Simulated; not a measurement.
## NbRu: one change and its effect

System: NbRu (Cm, 2 atoms in the cell).
Method of run A: DFT r2SCAN, scalar-relativistic, plane waves, PAW, no spin polarisation.

The structure derives from an entry of the Crystallography Open Database. Text and figures count atoms from 1; the logs count them from 0 in places.

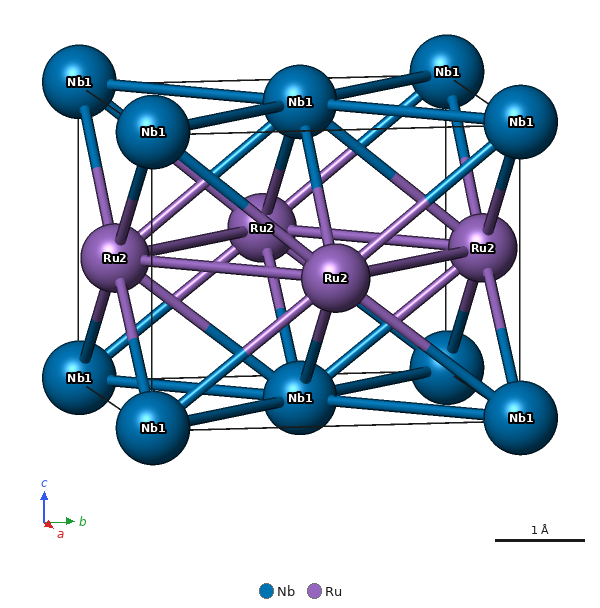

Fig. 1: The input geometry (ball-and-stick view of the cell 2 times as large as that of the calculation, set on its symmetry axes, seen slightly off an axis; atoms are numbered from 1 in the order of the input). An atom can appear more than once, as a periodic image. Near neighbours in the periodic cell (some may lie outside the picture): Nb has 4 Nb at 3.00 Å and 8 Ru at 2.64 to 2.79 Å; Ru has 8 Nb at 2.64 to 2.79 Å and 4 Ru at 3.00 Å.

## Input, run A
```yaml
crystal:
  lattice:
    - [3.0, 0.0, 0.0]
    - [0.0, 3.0, 0.0]
    - [0.0, 0.0, 3.38]
  atoms:
    - { symbol: Nb, position: [0.0144337567, 0.0144337567, 0.0128110267] }
    - { symbol: Ru, position: [0.5, 0.5, 0.5] }
basis:
  ecutwfc: 500
kpoints:
  mp_grid: { grid: [16, 16, 14] }
hamiltonian:
  xc: r2scan
scf:
  occupations: { method: gaussian, width: 0.15 }
output:
  forces: true
  stress: true
  eigenvalues: true
```

Command:
```bash
dft run input.yaml --threads 1 --pin off --max-ram 2560MiB --backend cpu --events-out ev --progress --plain --runs-dir out
```

Hardware: 1 thread of Arm Neoverse N1, 24 GiB of memory available, shared host.

## Output, shortened to warnings, some set-up lines, iterations and results (run A)
```
Basis set: ecut = 500 eV, 805 PW (Γ), exchange–correlation on 96×96×100 points (64 copies of the dense FFT grid, shifted against one another)
Symmetry: 2 space group operations
k-points: 962 of 3584 (time reversal used)
Initial density: superposition of atomic densities (neutral atoms: chi_scale 0, normalization atom), corrected by the library's trained network
[...]
SCF iter   1: F=—  HF=-10454.773460 eV  |F-HF|=—  |Δ(HF+E_count)|=         —  Δρ=1.74e-2  dr2=1.72e-1  dr2_τ=3.31e-2  ethr=1.77e-3  ⟨swp⟩=4.8  Hψ=77125  notcnv=0
SCF iter   2: F=—  HF=-10454.757757 eV  |F-HF|=—  |Δ(HF+E_count)|=   1.57e-2  Δρ=9.63e-3  dr2=2.36e-2  dr2_τ=1.33e-2  ethr=5.94e-4  ⟨swp⟩=1.5  Hψ=26514  notcnv=0  defer=55
SCF iter   3: F=—  HF=-10454.756641 eV  |F-HF|=—  |Δ(HF+E_count)|=   1.12e-3  Δρ=3.44e-3  dr2=3.87e-3  dr2_τ=4.06e-4  ethr=8.15e-5  ⟨swp⟩=2.1  Hψ=24759  notcnv=0  defer=55
SCF iter   4: F=—  HF=-10454.756617 eV  |F-HF|=—  |Δ(HF+E_count)|=   2.42e-5  Δρ=1.38e-3  dr2=1.73e-4  dr2_τ=4.28e-5  ethr=1.34e-5  ⟨swp⟩=1.2  Hψ=18522  notcnv=0  defer=55
SCF iter   5: F=—  HF=-10454.756749 eV  |F-HF|=—  |Δ(HF+E_count)|=   1.32e-4  Δρ=3.55e-4  dr2=1.54e-5  dr2_τ=1.62e-6  ethr=5.96e-7  ⟨swp⟩=2.8  Hψ=32927  notcnv=0  defer=55
SCF iter   6: F=—  HF=-10454.756760 eV  |F-HF|=—  |Δ(HF+E_count)|=   1.04e-5  Δρ=5.73e-5  dr2=4.26e-7  dr2_τ=6.18e-8  ethr=5.31e-8  ⟨swp⟩=2.4  Hψ=28003  notcnv=0  defer=55
SCF iter   7: F=-10454.756760 eV  HF=-10454.756760 eV  |F-HF|=1.37e-8  |Δ(HF+E_count)|=   2.73e-7  Δρ=1.02e-5  dr2=2.44e-8  dr2_τ=3.42e-9  ethr=3.45e-10  ⟨swp⟩=5.8  Hψ=81260  …
SCF 1 converged in 7 iterations: F = -10454.756760 eV  dr2 = 2.44e-8
SCF converged after 7 iterations
Free energy (F): -10454.756760 eV
Harris-Foulkes:  -10454.756760 eV  (|F-HF|=1.37e-8)
Internal energy: -10454.733731 eV  (E = F + TS)
E sigma→0 (E₀):  -10454.745246 eV
Entropy (-TS):   -0.023028 eV (-11.514 meV/atom)
Fermi energy:    21.686754 eV
--- Per-component energies (eV) ---
  E_band       = -139.807689
  E_kinetic    = 912.329975
  E_local      = -2004.748681  (includes V_loc(G=0)·N_el)
  E_nonlocal   = 461.728137
  E_hartree    = 650.144836
  E_xc         = -355.556538
  E_vxc        = -506.067721  (∫ρ·V_xc dr)
  E_paw        = -6569.388277  (= ΣΔE_a)
  E_vpaw       = -337.174507  (= ΣTr[D̂ρ^β])
  E_aug_tail   = 0.000093  (compensation charges beyond the density's cutoff)
  E_vtau       = 33.829022  (kinetic-family band-sum trace: ∫τ·v_τ [+ j·A + Jᵃ·Aᵃ] dr)
  E_ewald      = -3548.739890
  E_core_change = -0.503386  (= ΣΔE_core)
  E_smearing   = -0.023028  (= −TS)
  E_closure    = -0.000000  (closes the sum)
  Σ components = -10454.756760   (vs F -10454.756760, Δ=0.00e0)
--- Forces (eV/Å), atoms counted from 1 ---
  atom   1  Nb    -0.23485959    -0.23485959    -0.18266642
  atom   2  Ru     0.23487650     0.23487650     0.18264225
  max |Σ_I F_I| component: 2.42e-5 eV/Å
--- Stress (GPa, compression-positive) ---
       10.881004       0.059854       0.036193
        0.059854      10.881004       0.036193
        0.036194       0.036194       9.022503
  P = ⅓ Tr σ = 10.2615 GPa (102.615 kbar)
```

Run B used a changed input.

## The two runs side by side

| quantity | run A | run B |
| --- | --- | --- |
| outcome | converged | converged |
| free energy per atom (eV) | −5227.3784 | −5227.3823 |
| energy per atom, smearing taken to zero (eV) | −5227.3726 | −5227.3764 |
| gap on the mesh (eV) | 0.00 | 0.00 |
| pressure (GPa) | 10.26 | 10.03 |
| largest force (eV/Å) | 0.379 | 0.250 |
| SCF iterations | 7 | 7 |
| irreducible k-points | 962 | 962 |
| plane waves at Γ | 805 | 805 |
| wall time (shared host) | 3 min | 3 min |

What was changed in the input?

The change (lines with − go, lines with + come):
```diff
-    - { symbol: Nb, position: [0.0144337567, 0.0144337567, 0.0128110267] }
+    - { symbol: Nb, position: [-0.0096225045, -0.0096225045, -0.0085406845] }
```

With the same functional and potentials, run B lies 3.9 meV per atom lower. The pressure goes from 10.26 to 10.03 GPa. The largest force goes from 0.379 to 0.250 eV/Å. The number of SCF iterations is the same.

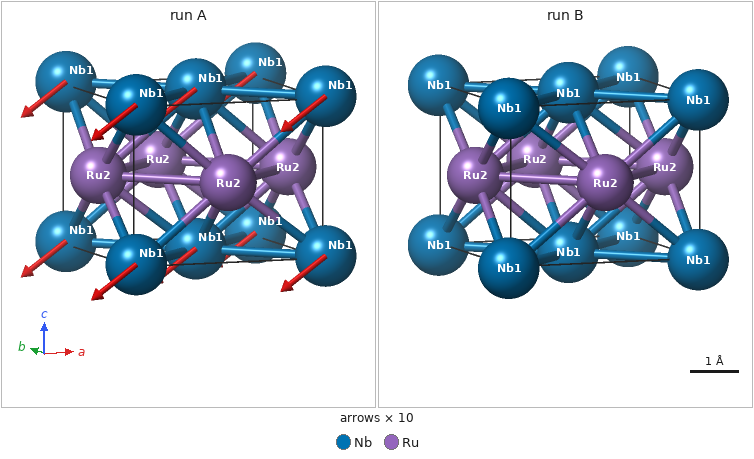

Fig. 2: The two input geometries at one scale (ball-and-stick view of the cell 2 times as large as that of the calculation, set on its symmetry axes, seen slightly off an axis). The red arrows on the first give the shifts of the atoms relative to the cell, magnified 10 times. The largest move is that of Nb1, 0.13 Å. Ru stays in place. The cell doesn't change. Among the contacts that change: Nb1–Ru2 2.787 → 2.662 Å.

## Output, shortened to warnings, some set-up lines, iterations and results (run B)
```
Basis set: ecut = 500 eV, 805 PW (Γ), exchange–correlation on 96×96×100 points (64 copies of the dense FFT grid, shifted against one another)
Symmetry: 2 space group operations
k-points: 962 of 3584 (time reversal used)
Initial density: superposition of atomic densities (neutral atoms: chi_scale 0, normalization atom), corrected by the library's trained network
[...]
SCF iter   1: F=—  HF=-10454.781970 eV  |F-HF|=—  |Δ(HF+E_count)|=         —  Δρ=1.76e-2  dr2=1.77e-1  dr2_τ=3.30e-2  ethr=1.77e-3  ⟨swp⟩=4.8  Hψ=77121  notcnv=0
SCF iter   2: F=—  HF=-10454.765577 eV  |F-HF|=—  |Δ(HF+E_count)|=   1.64e-2  Δρ=9.73e-3  dr2=2.42e-2  dr2_τ=1.36e-2  ethr=6.10e-4  ⟨swp⟩=1.6  Hψ=26621  notcnv=0  defer=59
SCF iter   3: F=—  HF=-10454.764421 eV  |F-HF|=—  |Δ(HF+E_count)|=   1.16e-3  Δρ=3.43e-3  dr2=3.81e-3  dr2_τ=4.05e-4  ethr=8.35e-5  ⟨swp⟩=2.1  Hψ=24883  notcnv=0  defer=59
SCF iter   4: F=—  HF=-10454.764410 eV  |F-HF|=—  |Δ(HF+E_count)|=   1.07e-5  Δρ=1.38e-3  dr2=1.72e-4  dr2_τ=4.33e-5  ethr=1.31e-5  ⟨swp⟩=1.2  Hψ=18534  notcnv=0  defer=59
SCF iter   5: F=—  HF=-10454.764544 eV  |F-HF|=—  |Δ(HF+E_count)|=   1.34e-4  Δρ=3.50e-4  dr2=1.45e-5  dr2_τ=1.59e-6  ethr=5.92e-7  ⟨swp⟩=2.8  Hψ=33070  notcnv=0  defer=59
SCF iter   6: F=—  HF=-10454.764553 eV  |F-HF|=—  |Δ(HF+E_count)|=   9.28e-6  Δρ=5.44e-5  dr2=3.51e-7  dr2_τ=6.05e-8  ethr=4.99e-8  ⟨swp⟩=2.4  Hψ=27644  notcnv=0  defer=59
SCF iter   7: F=-10454.764554 eV  HF=-10454.764554 eV  |F-HF|=1.60e-8  |Δ(HF+E_count)|=   2.23e-7  Δρ=1.02e-5  dr2=2.60e-8  dr2_τ=3.42e-9  ethr=3.45e-10  ⟨swp⟩=5.7  Hψ=80935  …
SCF 1 converged in 7 iterations: F = -10454.764554 eV  dr2 = 2.60e-8
SCF converged after 7 iterations
Free energy (F): -10454.764554 eV
Harris-Foulkes:  -10454.764554 eV  (|F-HF|=1.60e-8)
Internal energy: -10454.741242 eV  (E = F + TS)
E sigma→0 (E₀):  -10454.752898 eV
Entropy (-TS):   -0.023312 eV (-11.656 meV/atom)
Fermi energy:    21.689314 eV
--- Per-component energies (eV) ---
  E_band       = -139.801360
  E_kinetic    = 912.237515
  E_local      = -2003.368886  (includes V_loc(G=0)·N_el)
  E_nonlocal   = 461.690273
  E_hartree    = 649.496428
  E_xc         = -355.538377
  E_vxc        = -506.037988  (∫ρ·V_xc dr)
  E_paw        = -6569.369567  (= ΣΔE_a)
  E_vpaw       = -337.147025  (= ΣTr[D̂ρ^β])
  E_aug_tail   = 0.000092  (compensation charges beyond the density's cutoff)
  E_vtau       = 33.825502  (kinetic-family band-sum trace: ∫τ·v_τ [+ j·A + Jᵃ·Aᵃ] dr)
  E_ewald      = -3549.385335
  E_core_change = -0.503386  (= ΣΔE_core)
  E_smearing   = -0.023312  (= −TS)
  E_closure    = -0.000000  (closes the sum)
  Σ components = -10454.764554   (vs F -10454.764554, Δ=0.00e0)
--- Forces (eV/Å), atoms counted from 1 ---
  atom   1  Nb     0.15547427     0.15547427     0.11814926
  atom   2  Ru    -0.15550377    -0.15550377    -0.11810451
  max |Σ_I F_I| component: 4.48e-5 eV/Å
--- Stress (GPa, compression-positive) ---
       10.651945       0.026656       0.012164
        0.026656      10.651945       0.012164
        0.012164       0.012164       8.785041
  P = ⅓ Tr σ = 10.0296 GPa (100.296 kbar)
```

For run A: The cell is under a pressure of 10.3 GPa at this level, so it is not at its volume of zero pressure. For run B: The cell is under a pressure of 10.0 GPa at this level, so it is not at its volume of zero pressure.
